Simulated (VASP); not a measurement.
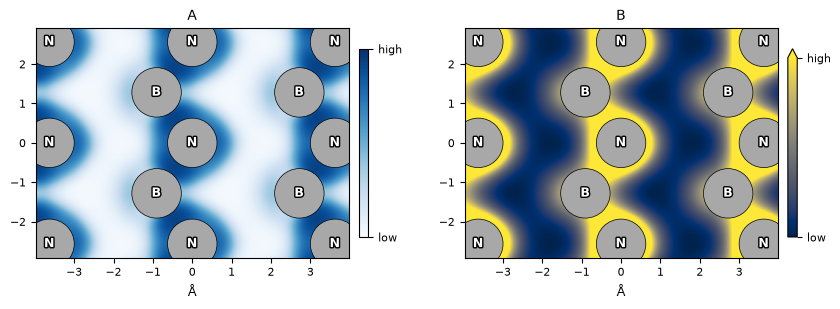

BN: 2 fields on the (101) plane of the conventional cell, with unlabelled colour scales. Grey discs cover the atomic cores.

Space group F-43m; a structure from a database of computed crystals, not necessarily the ambient phase.

These are results of Kohn-Sham DFT of a periodic cell, PBE, VASP PAW PBE potentials, recommended (VASP 6.6.1), not measurements.

```yaml
crystal:
  lattice:
    - [3.62600, 0.00000, 0.00000]
    - [0.00000, 0.00000, -3.62600]
    - [0.00000, 3.62600, 0.00000]
  atoms:
    - { symbol: N, position: [0.25000, 0.75000, 0.25000] }
    - { symbol: N, position: [0.75000, 0.75000, 0.75000] }
    - { symbol: N, position: [0.75000, 0.25000, 0.25000] }
    - { symbol: N, position: [0.25000, 0.25000, 0.75000] }
    - { symbol: B, position: [0.50000, 0.50000, 0.00000] }
    - { symbol: B, position: [0.00000, 0.50000, 0.50000] }
    - { symbol: B, position: [0.00000, 0.00000, 0.00000] }
    - { symbol: B, position: [0.50000, 0.00000, 0.50000] }
```

Which field does each panel show? The fields are: electron localisation function and valence pseudo-density.

Answer. Panel A: electron localisation function. Panel B: valence pseudo-density. From the grid: B–N (1.57 Å): ρ is about 1.4 e/Å³ halfway; the ELF peaks at about 0.95 between the atoms (a polar covalent bond).

The PBE single point behind this (2 atoms in its input) needed 5.7 s (wall time) on one MPI rank of Intel Xeon Platinum 8375C (Ice Lake). Launch command: `mpirun -np 1 vasp_std > vasp.out`. The host was shared, so the time is rough.
